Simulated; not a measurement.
```
CELL_PARAMETERS angstrom
3.30558 0.00000 0.00000
0.00000 3.30558 0.00000
0.00000 0.00000 3.30558
ATOMIC_POSITIONS crystal
Hf 0.00000 0.00000 0.00000
Pd 0.50000 0.50000 0.50000
```

Space group Pm-3m; a cell that goes back to a database of computed crystals (as listed there, or changed since), not necessarily the ambient phase; computed pressure about 4 GPa in this cell.

Computed with DFT PBE, scalar-relativistic, plane waves, PAW.

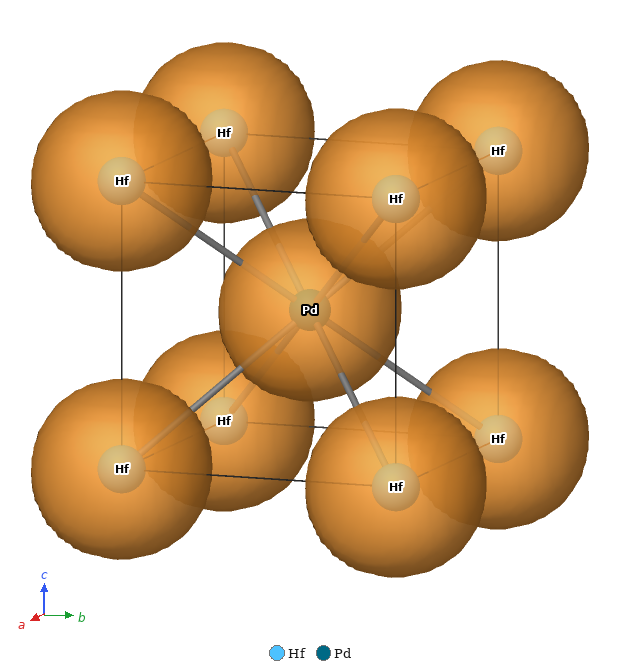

HfPd. Isosurface of the valence pseudo-density at 0.6 e/Å³ (orange), seen slightly off an axis. Sticks mark near contacts.

Core electrons are frozen (PAW), and the valence fields are smoothed inside the atomic spheres.

### What does this surface tell about the bonding?

At this value the density breaks into separate islands; it holds about 85 % of the electrons treated as valence (semicore included). It bridges none of the near contacts. It is pinched off along the shortest Hf–Pd (2.86 Å) contacts. On the grid the lowest density along these lines, outside the cores, is 0.26 e/Å³ (Hf–Pd, 2.86 Å).

### Metal or insulator at this level of theory?

It is metallic or semimetallic at this level of theory: no gap opens.

Run time: the PBE single point behind this (2 atoms in its input) took 4.6 s of wall time on one thread of Intel Xeon Platinum 8375C (Ice Lake), with a peak memory of 0.44 GiB. Command: `dft run input.yaml --threads 1 --pin off --max-ram 2560MiB --backend cpu --events-out ev --progress --plain --runs-dir out`. The host was shared, so the time is rough. The program was a development build.
